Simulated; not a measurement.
## Geometry relaxation of Ti3O4 (part 4 of 4)

Continued. System: Ti3O4 (7 atoms in the cell). Method: DFT r2SCAN, scalar-relativistic, plane waves, PAW, spin-polarised; cutoff 500 eV, 8×8×12 k-mesh, Gaussian smearing of 0.1 eV, collinear spins. The structure derives from a Materials Project entry. It belongs to a series of runs on one base structure; here: structure listed in a database for this formula (Cmmm, No. 65).

Geometry of the input (Å; fractional positions):
```
2.9202  -4.0716  0.0000
2.9202  4.0716  0.0000
0.0000  0.0000  3.0142
Ti 0.0000  0.0000  0.5000
Ti 0.5000  -0.0000  0.0000
Ti -0.0000  0.5000  0.0000
O  0.7650  0.7650  0.0000
O  0.2571  0.7429  0.5000
O  0.2350  0.2350  0.0000
O  0.7429  0.2571  0.5000
```

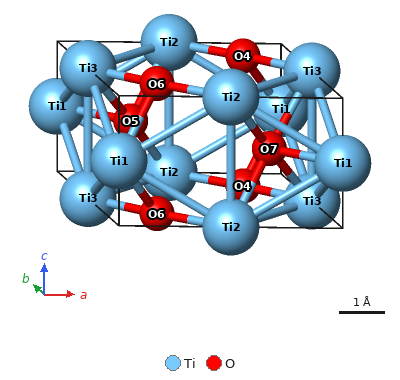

Fig. 1: The geometry at step 2 of the log (ball-and-stick view of the cell of the calculation, seen slightly off an axis; atoms are numbered from 1 in the order of the input).

Output, continued:
```
SCF iter   1: F=—  HF=-9797.963419 eV  |F-HF|=—  |Δ(HF+E_count)|=         —  Δρ=2.40e-5 (↑2.39e-5 ↓2.40e-5)  dr2=9.34e-7  dr2_τ=9.39e-8  dr2_m=2.07e-11  M=-0.000 μB ∫|m|=0.000 μB  β_m=0.79  ethr=1.15e-8  ⟨swp⟩=4.4  Hψ=81382  notcnv=0
preconditioner: auto → Kerker (q_TF=auto, 2.231 Å⁻¹)  [metal: Δε(μ)=0.012 eV  Ē_g=10.773 eV  σ=0.100 eV  W_gap=0.07  n_scr=10 (ndim 8)  ℏωp=26.4 eV  f_vac=0.038  D(μ)=3.19/eV (n_scr^D=30)]
spin=Collinear: Kerker preconditioning applied to the charge; magnetization (m = ρ↑ − ρ↓) channel mixes plain (no charge-response kernel on spin).
SCF iter   2: F=—  HF=-9797.963433 eV  |F-HF|=—  |Δ(HF+E_count)|=   1.39e-5  Δρ=1.21e-5 (↑1.21e-5 ↓1.21e-5)  dr2=7.57e-8  dr2_τ=2.36e-8  dr2_m=4.50e-12  M=-0.000 μB ∫|m|=0.000 μB  β_m=1.00  ethr=1.56e-9  ⟨swp⟩=3.0  Hψ=20660  notcnv=0  κ⁻¹=1.0e0(r=1)
SCF iter   3: F=—  HF=-9797.963434 eV  |F-HF|=—  |Δ(HF+E_count)|=   3.40e-7  Δρ=8.99e-6 (↑8.98e-6 ↓8.99e-6)  dr2=4.51e-8  dr2_τ=9.35e-9  dr2_m=2.12e-12  M=-0.000 μB ∫|m|=0.000 μB  β_m=1.00  ethr=1.26e-10  ⟨swp⟩=2.4  Hψ=16345  notcnv=0  κ⁻¹=1.8e-2(r=2)
SCF iter   4: F=—  HF=-9797.963434 eV  |F-HF|=—  |Δ(HF+E_count)|=   2.80e-7  Δρ=5.80e-6 (↑5.79e-6 ↓5.80e-6)  dr2=2.31e-8  dr2_τ=3.96e-9  dr2_m=1.53e-12  M=-0.000 μB ∫|m|=0.000 μB  β_m=1.00  ethr=7.52e-11  ⟨swp⟩=2.0  Hψ=14474  notcnv=0  κ⁻¹=2.8e-3(r=3)
SCF iter   5: F=—  HF=-9797.963434 eV  |F-HF|=—  |Δ(HF+E_count)|=   2.23e-7  Δρ=2.09e-6 (↑2.08e-6 ↓2.09e-6)  dr2=7.50e-9  dr2_τ=4.68e-10  dr2_m=9.44e-13  M=-0.000 μB ∫|m|=0.000 μB  β_m=1.00  ethr=3.84e-11  ⟨swp⟩=2.0  Hψ=19931  notcnv=0  κ⁻¹=3.1e-4(r=4)
SCF iter   6: F=—  HF=-9797.963434 eV  |F-HF|=—  |Δ(HF+E_count)|=   3.72e-8  Δρ=8.98e-7 (↑8.95e-7 ↓8.98e-7)  dr2=2.47e-9  dr2_τ=5.19e-11  dr2_m=7.59e-13  M=-0.000 μB ∫|m|=0.000 μB  β_m=1.00  ethr=1.25e-11  ⟨swp⟩=2.0  Hψ=16485  notcnv=0  κ⁻¹=8.2e-5(r=5)
SCF iter   7: F=—  HF=-9797.963434 eV  |F-HF|=—  |Δ(HF+E_count)|=   3.41e-9  Δρ=5.25e-7 (↑5.25e-7 ↓5.21e-7)  dr2=9.39e-10  dr2_τ=8.47e-12  dr2_m=3.40e-13  M=-0.000 μB ∫|m|=0.000 μB  β_m=0.68  ethr=4.12e-12  ⟨swp⟩=2.1  Hψ=15898  notcnv=0  κ⁻¹=7.4e-5(r=6)
SCF iter   8: F=—  HF=-9797.963434 eV  |F-HF|=—  |Δ(HF+E_count)|=  6.37e-11  Δρ=2.45e-7 (↑2.45e-7 ↓2.38e-7)  dr2=1.96e-10  dr2_τ=3.70e-12  dr2_m=5.56e-14  M=-0.000 μB ∫|m|=0.000 μB  β_m=1.00  ethr=1.56e-12  ⟨swp⟩=2.2  Hψ=16031  notcnv=0  κ⁻¹=6.4e-6(r=7)
SCF iter   9: F=—  HF=-9797.963434 eV  |F-HF|=—  |Δ(HF+E_count)|=  1.26e-10  Δρ=1.92e-7 (↑1.92e-7 ↓1.85e-7)  dr2=1.15e-10  dr2_τ=2.53e-12  dr2_m=6.16e-14  M=-0.000 μB ∫|m|=0.000 μB  β_m=0.87  ethr=1.00e-12  ⟨swp⟩=1.8  Hψ=11850  notcnv=0  κ⁻¹=4.5e-6(r=8)
SCF iter  10: F=—  HF=-9797.963434 eV  |F-HF|=—  |Δ(HF+E_count)|=  2.00e-11  Δρ=1.09e-7 (↑1.09e-7 ↓1.07e-7)  dr2=4.32e-11  dr2_τ=6.94e-13  dr2_m=7.34e-15  M=-0.000 μB ∫|m|=0.000 μB  β_m=1.00  ethr=1.00e-12  ⟨swp⟩=2.0  Hψ=14161  notcnv=0  κ⁻¹=2.1e-5(r=8)
SCF iter  11: F=—  HF=-9797.963434 eV  |F-HF|=—  |Δ(HF+E_count)|=  3.09e-11  Δρ=7.32e-8 (↑7.32e-8 ↓7.23e-8)  dr2=1.69e-11  dr2_τ=2.34e-13  dr2_m=1.00e-14  M=-0.000 μB ∫|m|=0.000 μB  β_m=0.64  ethr=1.00e-12  ⟨swp⟩=1.1  Hψ=11202  notcnv=0  κ⁻¹=3.6e-5(r=8)
SCF iter  12: F=—  HF=-9797.963434 eV  |F-HF|=—  |Δ(HF+E_count)|=  4.73e-11  Δρ=3.61e-8 (↑3.46e-8 ↓3.61e-8)  dr2=4.65e-12  dr2_τ=4.39e-14  dr2_m=8.70e-15  M=-0.000 μB ∫|m|=0.000 μB  β_m=1.00  ethr=1.00e-12  ⟨swp⟩=1.0  Hψ=11172  notcnv=0  κ⁻¹=4.0e-5(r=8)
SCF iter  13: F=—  HF=-9797.963434 eV  |F-HF|=—  |Δ(HF+E_count)|=    0.00e0  Δρ=2.60e-8 (↑2.21e-8 ↓2.60e-8)  dr2=1.45e-12  dr2_τ=1.98e-14  dr2_m=4.35e-15  M=-0.000 μB ∫|m|=0.000 μB  β_m=1.00  ethr=1.00e-12  ⟨swp⟩=1.0  Hψ=11172  notcnv=0  κ⁻¹=3.0e-5(r=8)
SCF iter  14: F=—  HF=-9797.963434 eV  |F-HF|=—  |Δ(HF+E_count)|=  1.64e-11  Δρ=1.20e-7 (↑1.20e-7 ↓1.19e-7)  dr2=7.07e-11  dr2_τ=4.50e-13  dr2_m=1.28e-16  M=-0.000 μB ∫|m|=0.000 μB  β_m=1.00  ethr=1.00e-12  ⟨swp⟩=1.0  Hψ=11172  notcnv=0  κ⁻¹=2.9e-5(r=8)
SCF iter  15: F=-9797.963434 eV  HF=-9797.963434 eV  |F-HF|=2.55e-11  |Δ(HF+E_count)|=  3.64e-12  Δρ=7.99e-8 (↑7.99e-8 ↓7.95e-8)  dr2=3.09e-11  dr2_τ=2.09e-13  dr2_m=4.63e-17  M=-0.000 μB ∫|m|=0.000 μB  ethr=1.00e-12  ⟨swp⟩=2.0  Hψ=27275  notcnv=0
the starting moments were not kept: the SCF closed with an absolute magnetisation of 7.1e-7 μB, where they sum to 0.45 μB in size (5 sites). That is at most 0.1 of that sum. Measured as dr2_m measures the in/out step, that magnetisation stands 1.6e-13 eV from none, at or under the dr2_threshold of 7.0e-11 eV: it is no larger than a step whose dr2_m would equal this threshold.
SCF 4 converged in 15 iterations: F = -9797.963434 eV  dr2 = 3.09e-11
relax step   4: F+E_penalty+E_count = -9797.96343422 eV  Δ(F+E_penalty+E_count) = +3.495e-4 eV  max|allowed force component| = 1.628e-3 eV/Å  Δτ_max = 0.0000 Å  P = +0.013 GPa  Ω = 71.224 Å³  stress off target by 1.86e-2 GPa  SCF on the basis re-selected at this cell (its energy is not comparable with the rows above)  (15 SCF iters)
basis re-selected at this cell: Δ(F+E_penalty+E_count) = +3.495e-4 eV, ΔP = +0.002 GPa vs the last step (what re-selecting the basis moved, of the pressure what is left beyond the Pulay correction that the steps carried, after the strain that the cell walked since its last selection, with what the two solves' SCF thresholds leave and, on support functions, any second-order correction that the steps lacked; it is no measure of the basis error at this ecutwfc). This SCF's stress stands 1.86e-2 GPa from its target on what of the cell is left free (relax.cell.stress_tol is 5.00e-2 GPa) and its largest allowed force component is 1.63e-3 eV/Å (relax.f_tol is 1.00e-2 eV/Å): within both
SCF converged after 15 iterations
Stability not checked: this state was not tested for a lower state beside it, because the mixer in use, unlike msr1, does not test its closes by its own steps (another_mixer; see scf.mixing.algorithm and scf.lower_state_search)
Magnetization: -0.0000 μB (30.0000 up, 30.0000 down)
Absolute magnetization: 0.0000 μB (∫|ρ↑−ρ↓|, with the PAW one-centre terms)
Spin contamination: 0.0000 ħ² per cell (⟨S²⟩ above its minimum at these occupations)
Per-site moments (μB) at R_I (Å): [(-3.2525128987651196e-7, 0.8384155510806517), (8.201962851892588e-8, 0.8383797897619554), (8.201962835774421e-8, 0.8383797897619554), (-2.9704543238768988e-9, 0.8383797897619554), (-4.596788671467517e-9, 0.8620934947684638), (-2.970454352364561e-9, 0.8383797897619554), (-4.5967887954640346e-9, 0.8620934947684638)]
Free energy (F): -9797.963434 eV
Harris-Foulkes:  -9797.963434 eV  (|F-HF|=2.55e-11)
Internal energy: -9797.947474 eV  (E = F + TS)
E sigma→0 (E₀):  -9797.955454 eV
Entropy (-TS):   -0.015960 eV (-2.280 meV/atom)
Fermi energy:    14.451303 eV
--- Per-component energies (eV) ---
  E_band       = -481.554792
  E_kinetic    = 1534.699521
  E_local      = -3765.532698  (includes V_loc(G=0)·N_el)
  E_nonlocal   = 210.026711
  E_hartree    = 1500.386077
  E_xc         = -577.842211
  E_vxc        = -828.142574  (∫ρ·V_xc dr)
  E_paw        = -3810.283045  (= ΣΔE_a)
  E_vpaw       = -687.673126  (= ΣTr[D̂ρ^β])
  E_aug_tail   = 0.004231  (compensation charges beyond the density's cutoff)
  E_vtau       = 54.290963  (kinetic-family band-sum trace: ∫τ·v_τ [+ j·A + Jᵃ·Aᵃ] dr)
  E_ewald      = -4888.517927
  E_core_change = -0.888135  (= ΣΔE_core)
  E_smearing   = -0.015960  (= −TS)
  E_closure    = -0.000000  (closes the sum)
  Σ components = -9797.963434   (vs F -9797.963434, Δ=0.00e0)
--- Forces (eV/Å), atoms counted from 1 ---
  atom   1  Ti    -0.00000000     0.00000000     0.00000000
  atom   2  Ti     0.00000000     0.00000000     0.00000000
  atom   3  Ti     0.00000000     0.00000000     0.00000000
  atom   4  O     -0.00069668    -0.00000000    -0.00000000
  atom   5  O      0.00000000    -0.00162797     0.00000000
  atom   6  O      0.00069668    -0.00000000     0.00000000
  atom   7  O      0.00000000     0.00162797     0.00000000
  max |Σ_I F_I| component: 3.47e-18 eV/Å
--- Stress (GPa, compression-positive) ---
        0.018576      -0.000000       0.000000
       -0.000000       0.004852       0.000000
        0.000000       0.000000       0.015588
  P = ⅓ Tr σ = 0.0130 GPa (0.130 kbar)
--- Band table (eV; the first three rows and the last of 294) ---
  k-point 0 ↑: bands = ["-46.2312", "-46.1699", "-45.9649", "-21.9415", "-21.7790", "-21.4867", "-21.3565", "-21.2688", "-21.2375", "-21.1507", "-21.1104", "-20.9936", "-8.3545", "-7.4055", "-6.9956", "-6.3478", "5.0983", "5.5398", "6.7241", "6.9129", "7.1659", "7.7312", "8.2904", "8.5632", "8.7678", "9.8087", "9.8728", "10.1488", "11.9257", "13.9787", "14.4794", "14.9613", "15.4959", "15.8585", "15.8956", "15.9212", "16.1641", "16.4675"]
  k-point 1 ↑: bands = ["-46.2279", "-46.1678", "-45.9635", "-21.9263", "-21.7651", "-21.4820", "-21.3819", "-21.2656", "-21.2592", "-21.1560", "-21.1434", "-21.0012", "-8.2892", "-7.3651", "-7.0344", "-6.3722", "5.2061", "5.6307", "6.7452", "6.9427", "7.1931", "7.6832", "8.2496", "8.3399", "8.6383", "9.6288", "9.7175", "10.1284", "12.1879", "14.0255", "14.4987", "15.0731", "15.7489", "15.7846", "15.8537", "15.9550", "16.2229", "16.4058"]
  k-point 2 ↑: bands = ["-46.2189", "-46.1621", "-45.9599", "-21.8834", "-21.7251", "-21.4690", "-21.4505", "-21.3182", "-21.2568", "-21.2332", "-21.1721", "-21.0239", "-8.1075", "-7.2567", "-7.1397", "-6.4390", "5.5088", "5.8910", "6.7961", "7.0240", "7.2784", "7.5910", "7.6248", "8.2921", "8.3273", "9.0718", "9.4712", "10.0465", "12.8177", "14.1599", "14.5542", "15.2731", "15.5420", "15.7920", "16.0344", "16.2428", "16.2482", "16.4080"]
  k-point 146 ↓: bands = ["-46.1801", "-46.1395", "-45.9454", "-21.9588", "-21.8242", "-21.6268", "-21.5413", "-21.4388", "-21.2296", "-21.2210", "-21.2133", "-21.0314", "-7.7855", "-7.1891", "-7.0309", "-6.3984", "4.9977", "5.5918", "6.8106", "6.8942", "6.9653", "6.9923", "8.4011", "8.6812", "8.9399", "9.0511", "9.0985", "9.1031", "12.1831", "12.4850", "15.4896", "15.9451", "16.1121", "16.1744", "16.5122", "16.5605", "16.5887", "16.5969"]
--- Relaxed structure (3 steps of the walk, 3 accepted, 1 SCFs on fresh bases) ---
  F+E_penalty+E_count = -9797.96343422 eV   max|allowed force component| = 1.628e-3 eV/Å   (the final SCF, on the basis selected at the relaxed cell)
  cell:  # Å, volume = 71.2242 Å³
    - [2.924232551422893, -4.060886526771991, 7.94163125146748e-34]
    - [2.924232551422893, 4.060886526771991, -1.4711323378755148e-33]
    - [-3.4937268446629796e-34, -8.384944427191151e-34, 2.9989188565750746]
  atoms:
    - { symbol: Ti, position: [7.955825317555085e-21, 7.95582531755498e-21, 0.49999999999999994] }
    - { symbol: Ti, position: [0.5, 2.1579605932595575e-68, -2.1382117680737565e-50] }
    - { symbol: Ti, position: [1.0670246031025297e-68, 0.5, 4.276423536147513e-50] }
    - { symbol: O, position: [0.7653845247322343, 0.7653845247322343, -4.276423536147513e-50] }
    - { symbol: O, position: [0.25732356837638726, 0.7426764316236127, 0.49999999999999994] }
    - { symbol: O, position: [0.23461547526776577, 0.23461547526776577, -1.0691058840368783e-50] }
    - { symbol: O, position: [0.7426764316236127, 0.25732356837638726, 0.49999999999999994] }
--- Löwdin populations: 7 sites ---
  site symbol       q [e]    m [muB]
     0     Ti     11.0036    -0.0000
     1     Ti     10.9588     0.0000
     2     Ti     10.9588     0.0000
     3      O      6.7136    -0.0000
     4      O      6.7164    -0.0000
     5      O      6.7136    -0.0000
     6      O      6.7164    -0.0000
  spilling = 0.003645 (of n_electrons = 60.000000)
```

Trajectory as extended XYZ (Å, eV, eV/Å), 4 frames, from step=1 to step=4:
```
7
Lattice="2.9202 -4.0716 0.0000 2.9202 4.0716 0.0000 0.0000 0.0000 3.0142" Properties=species:S:1:pos:R:3:forces:R:3 step=1 energy=-9797.96035 pressure_GPa=-1.61
Ti    0.0000    0.0000    1.5071    0.0000   0.0000   0.0000
Ti    1.4601   -2.0358    0.0000    0.0000   0.0000   0.0000
Ti    1.4601    2.0358    0.0000    0.0000   0.0000   0.0000
O     4.4680    0.0000    0.0000    0.0785   0.0000   0.0000
O     2.9202    1.9777    1.5071    0.0000   0.0417   0.0000
O     1.3725    0.0000    0.0000   -0.0785   0.0000   0.0000
O     2.9202   -1.9777    1.5071    0.0000  -0.0417   0.0000
7
Lattice="2.9229 -4.0643 0.0000 2.9229 4.0643 0.0000 0.0000 0.0000 3.0028" Properties=species:S:1:pos:R:3:forces:R:3 step=2 energy=-9797.96344 pressure_GPa=-0.45
Ti    0.0000    0.0000    1.5014    0.0000   0.0000   0.0000
Ti    1.4614   -2.0321    0.0000    0.0000   0.0000   0.0000
Ti    1.4614    2.0321    0.0000    0.0000   0.0000   0.0000
O     4.4729    0.0000    0.0000    0.0304   0.0000   0.0000
O     2.9229    1.9734    1.5014    0.0000   0.0095   0.0000
O     1.3729    0.0000    0.0000   -0.0304   0.0000   0.0000
O     2.9229   -1.9734    1.5014    0.0000  -0.0095   0.0000
7
Lattice="2.9242 -4.0609 0.0000 2.9242 4.0609 0.0000 0.0000 0.0000 2.9989" Properties=species:S:1:pos:R:3:forces:R:3 step=3 energy=-9797.96378 pressure_GPa=0.01
Ti    0.0000    0.0000    1.4995    0.0000   0.0000   0.0000
Ti    1.4621   -2.0304    0.0000    0.0000   0.0000   0.0000
Ti    1.4621    2.0304    0.0000    0.0000   0.0000   0.0000
O     4.4763    0.0000    0.0000   -0.0004   0.0000   0.0000
O     2.9242    1.9710    1.4995    0.0000  -0.0015   0.0000
O     1.3721    0.0000    0.0000    0.0004   0.0000   0.0000
O     2.9242   -1.9710    1.4995    0.0000   0.0015   0.0000
7
Lattice="2.9242 -4.0609 0.0000 2.9242 4.0609 0.0000 0.0000 0.0000 2.9989" Properties=species:S:1:pos:R:3:forces:R:3 step=4 energy=-9797.96343 pressure_GPa=0.01
Ti    0.0000    0.0000    1.4995    0.0000   0.0000   0.0000
Ti    1.4621   -2.0304    0.0000    0.0000   0.0000   0.0000
Ti    1.4621    2.0304    0.0000    0.0000   0.0000   0.0000
O     4.4763    0.0000    0.0000   -0.0007   0.0000   0.0000
O     2.9242    1.9710    1.4995    0.0000  -0.0016   0.0000
O     1.3721    0.0000    0.0000    0.0007   0.0000   0.0000
O     2.9242   -1.9710    1.4995    0.0000   0.0016   0.0000
```

Summary:

```json
{"quantity": "outcome", "value": "converged"}
{"quantity": "space group (tolerance 0.01 Å)", "value": "Cmmm (65)"}
{"quantity": "electrons treated", "value": "60"}
{"quantity": "free energy", "value": "−9797.9634 eV"}
{"quantity": "Fermi energy", "value": "14.451 eV"}
{"quantity": "gap on the k-point mesh", "value": "none (metallic)"}
{"quantity": "net moment of the cell", "value": "0.00 μB"}
{"quantity": "integrated absolute moment", "value": "0.00 μB"}
{"quantity": "pressure", "value": "0.01 GPa"}
{"quantity": "final volume", "value": "71.22 Å³"}
{"quantity": "largest force (length of the vector) at the end", "value": "0.002 eV/Å"}
{"quantity": "final cell", "value": "a = 5.004 Å, b = 5.004 Å, c = 2.999 Å, α = 90.00°, β = 90.00°, γ = 108.48°"}
{"quantity": "hardware", "value": "1 thread of Intel Xeon (Granite Rapids), 192 GiB of memory available, shared host"}
{"quantity": "wall time", "value": "5.8 min"}
{"quantity": "peak memory", "value": "1.1 GiB"}
```

The electronic state found may not be the lowest one. The program warns: starting moments were lost or changed.
